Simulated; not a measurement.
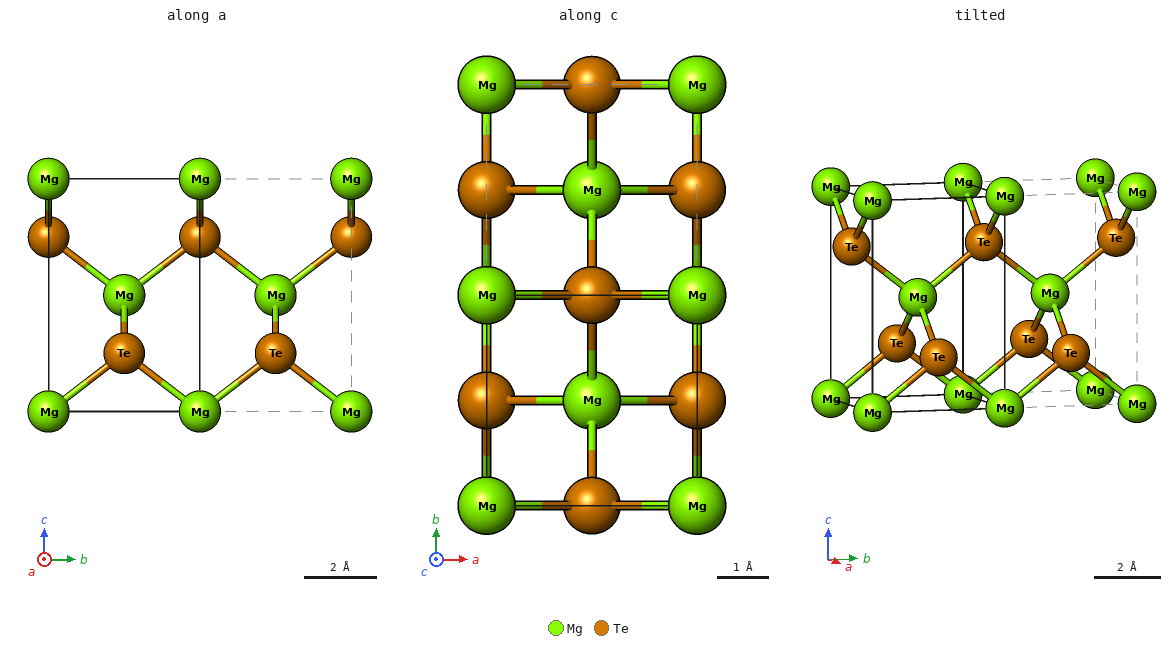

The structure above is drawn in ball-and-stick style and viewed along the a axis, along the c axis and slightly off an axis. A 1×2×1 array of cells is drawn; the conventional unit cell has the solid edges.

- It has the composition MgTe.
- The lattice is body-centred tetragonal and the space group I-4m2 (No. 119).
- In the cell are 2 Mg, 2 Te, which makes 2 formula units.
- Mg bonds to four Te in a tetrahedral arrangement at about 2.7 Å. Each Te is bonded to four Mg in a tetrahedral arrangement at about 2.7 Å.
- The bonds build a three-dimensional framework.

It goes back to a structure listed in the Materials Project. The cell was then strained or its atoms displaced on purpose. It was run through an electronic-structure code as a DFT input.

At this level of theory the cell isn't at rest (compressed, at 6 GPa), so its distances can differ from those at equilibrium, the more so the softer the solid.

Cost: the LDA single point behind this (2 atoms in its input) needed 3.9 s (wall time) on one thread (processor not recorded). The program was a development build.
